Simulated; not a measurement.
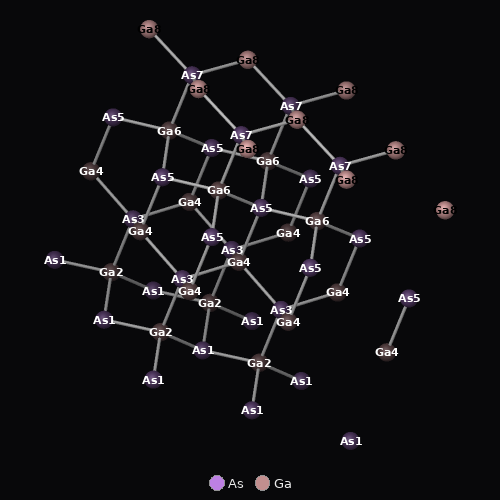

The system is Cl on a GaAs(001) slab cut from the P6_3mc phase, its upper half relaxed before the scan (8 atoms of substrate and one adsorbate in a 1 × 1 cell); the picture shows it without the atoms that are moved over the map. Cl is moved over the surface cell; relaxed at each place: the height of the adsorbate's atoms; substrate rigid; the origin of the map has the adsorbate above Ga8. Places are given modulo a cell vector. The map is drawn in real space over the plane of the surface. The grid has 9 × 9 points; 18 points were computed and 62 follow by symmetry. At 1 point there is no value. All energies are given in eV relative to the lowest grid point. With one adsorbate in each 1 × 1 cell, its nearest image is 4.0 Å away, so neighbouring adsorbates interact. Computed with DFT PBE, scalar-relativistic, plane waves, PAW. Settings: cutoff 420 eV, k-mesh 9×9×1, gaussian smearing 0.05 eV, spin-polarised.

Range: position of Cl9 along the first surface vector from 0.000 to 0.889; position of Cl9 along the second surface vector from 0.000 to 0.889.

### What will the energy surface look like?

The lowest grid point is at the top site over a surface Ga atom, (0/9, 0/9) of the cell vectors. It is the only kind of minimum in the scanned range. The highest grid point, a threefold hollow over a second-layer As atom, (3/9, 6/9) of the cell vectors, lies 1.32 eV above the lowest. On the interpolated surface the easiest way out of the lowest well to its copy in the next cell or period passes a barrier of about 0.7 eV. At the lowest point the adsorbate has 1 Ga at 2.17 Å as nearest neighbours, at the highest 1 As at 2.76 Å. Its relaxed height above the top atom is 2.17 Å at the lowest and 2.01 Å at the highest point.

```
second ↓, first →   0/9   1/9   2/9   3/9   4/9   5/9   6/9   7/9   8/9
              8/9  0.04  0.12  0.34  0.74  1.00  0.74  0.34  0.12  0.04
              7/9  0.16  0.34  0.73  1.14  1.14  0.73  0.34  0.16  0.10
              6/9  0.41  0.74  1.14  1.32  1.14  0.74  0.41  0.26  0.26
              5/9  0.75  1.00  1.14  1.14  1.00  0.75  0.53  0.45  0.53
              4/9  0.75  0.74  0.73  0.74  0.75  0.72  0.67  0.67  0.72
              3/9  0.41  0.34  0.34  0.41  0.53  0.67     –  0.67  0.53
              2/9  0.16  0.12  0.16  0.26  0.45  0.67  0.67  0.45  0.26
              1/9  0.04  0.04  0.10  0.26  0.53  0.72  0.53  0.26  0.10
              0/9  0.00  0.04  0.16  0.41  0.75  0.75  0.41  0.16  0.04
```

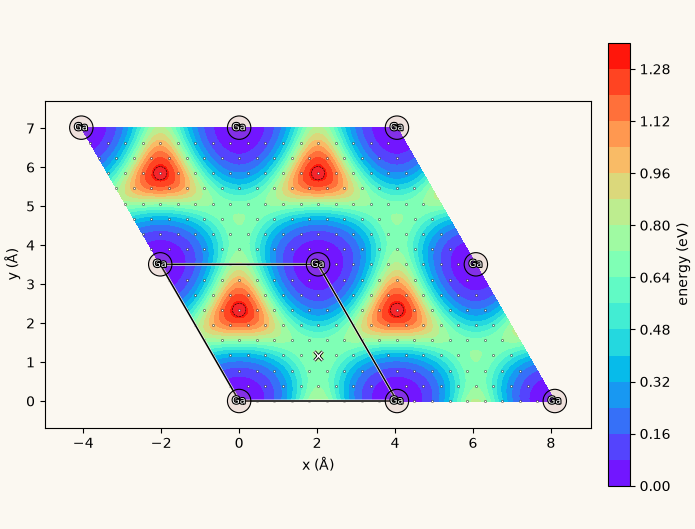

Drawn: filled contours, crosses at grid points without a value, dots at the grid points, labelled circles for the atoms of the top layer and small ones for the second layer, the outline of one cell of the 2 × 2 shown. Between grid points the surface is interpolated.

The whole map (18 points run) took 81 min on 4 threads of Arm Neoverse V2, on a shared host.

PAW datasets: the set soft_1.
